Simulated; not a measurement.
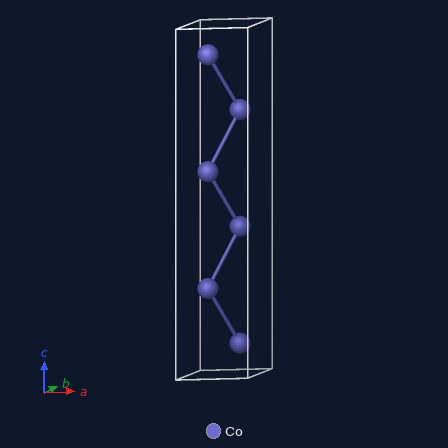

System: Co, space group P6_3/mmc (No. 194). The picture shows the cell.

Structure:
```xyz
6
Lattice="-2.4922 0.0000 0.0000 -1.2461 -2.1583 0.0000 0.0000 0.0000 12.1002" Properties=species:S:1:pos:R:3 pbc="T T T"
Co   -1.2461   -0.7194   11.0920
Co   -1.2461   -0.7194    3.0252
Co   -1.2461   -0.7194    7.0586
Co   -2.4922   -1.4389    1.0085
Co   -2.4922   -1.4389    5.0419
Co   -2.4922   -1.4389    9.0753
```

How it was computed, with an electronic-structure code: rigid slide of a crystal across a plane by tilting cell vector c, one fault a cell, unrelaxed, by plane-wave density functional theory with PAW datasets, free energies less that of the undisturbed cell; scalar-relativistic. Level: PBE, collinear spin.

wave cutoff 420 eV; k mesh 27×27×5; occupations Gaussian; smearing width 0.15 eV; k shift (0, 0, 0) (mesh steps); start relaxed; height of the cut 0 (fraction of cell vector c); slip vector (1, 1) (multiples of cell vectors a and b).

What does the calculation give for the fault energy, shear traction and total moment against slip? The slip takes the values 0.0000, 0.1667, 0.3333, 0.5000.

The highest fault energy among the points, a lower bound to the barrier to rigid slip along this vector, is 1170 mJ/m² at slip 0.5, half-way along the vector; a local minimum of 84.9 mJ/m² at slip 0.333 lies on this line, which needn't make it a metastable fault. The shear traction goes from 0.00 GPa at slip 0.0000 to 27.92 GPa at 0.5000, not monotonically, with a low of −0.01 GPa at 0.3333. The total moment rises from 9.643 μB/cell at slip 0.0000 to 9.742 μB/cell at 0.5000.

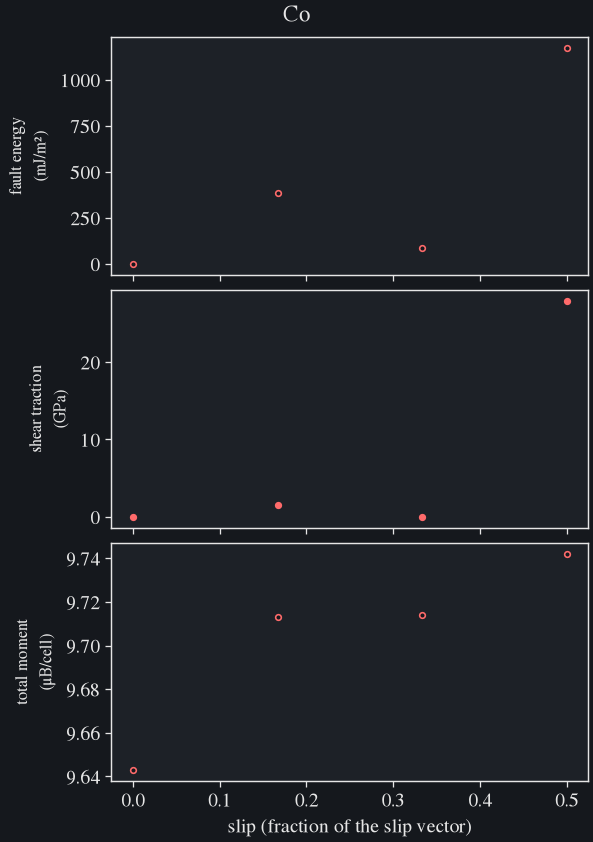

Caveats: state may not be the lowest.

Time and hardware: 4 of the runs behind this (PBE single point; inputs of 6 atoms) needed 23 s to 2.3 min of wall time each, on 2 threads of AMD EPYC 9R45 (Zen 5). Launch command: `dft run input.yaml --threads 2 --pin off --max-ram 5120MiB --backend cpu --events-out ev --progress --plain --runs-dir out`. The hosts were shared, and the program was a development build.
